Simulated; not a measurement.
Structure data:

```
CELL_PARAMETERS angstrom
2.71251 -2.71250 0.00000
2.71251 2.71250 0.00000
0.00000 0.00000 9.51785
ATOMIC_POSITIONS crystal
Sn 0.00000 0.00000 0.00000
Sn 0.00022 0.99978 0.50000
Sn 0.50024 0.49976 0.25654
Sn 0.49998 0.50002 0.75654
O 0.00029 0.49971 0.37827
O 0.99993 0.50008 0.87827
O 0.50029 0.99971 0.37827
O 0.49992 0.00007 0.87827
```

**Summarise the structure in words.**

The material is SnO. Within 0.01 Å the space group is P4/nmm (No. 129), primitive tetragonal. The cell has 8 atoms, namely 4 Sn, 4 O. Every Sn atom has four O at 2.24 Å as neighbours. The O atoms are each bonded to four Sn in a distorted tetrahedral arrangement at 2.24 Å. The contacts within bonding distance build SnO layers parallel to (001).

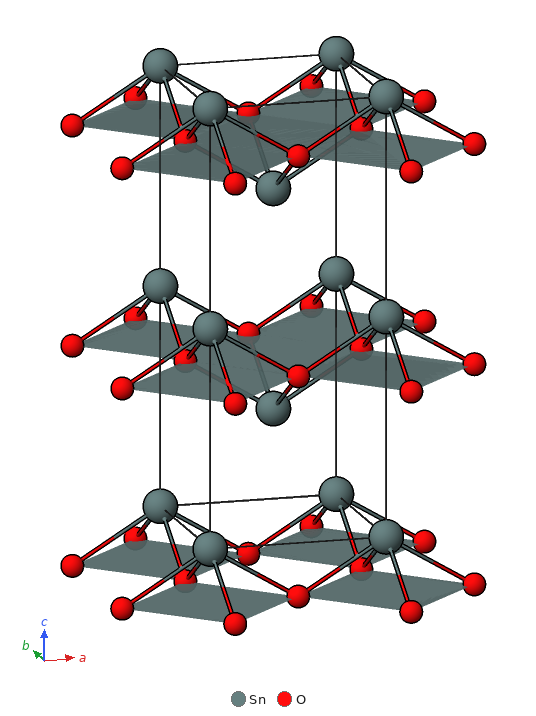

View slightly off an axis, drawn as a polyhedral model. Thin lines show the unit cell, with boundary atoms drawn in all their periodic places. A few atoms beyond the faces are included.

Origin of the cell: a structure as deposited in the Crystallography Open Database. Earlier steps of the study may have refined or changed the cell and positions. A calculation with the program used it as input.

Timing: the PBE+D3(BJ) single point behind this (8 atoms in its input) took 21 s of wall time on 2 threads of Intel Xeon Platinum 8488C (Sapphire Rapids), with a peak memory of 0.72 GiB. Launch command: `dft run input.yaml --threads 2 --pin off --max-ram 5120MiB --backend cpu --events-out ev --progress --plain --runs-dir out`. The host was shared, and the program was a development build.
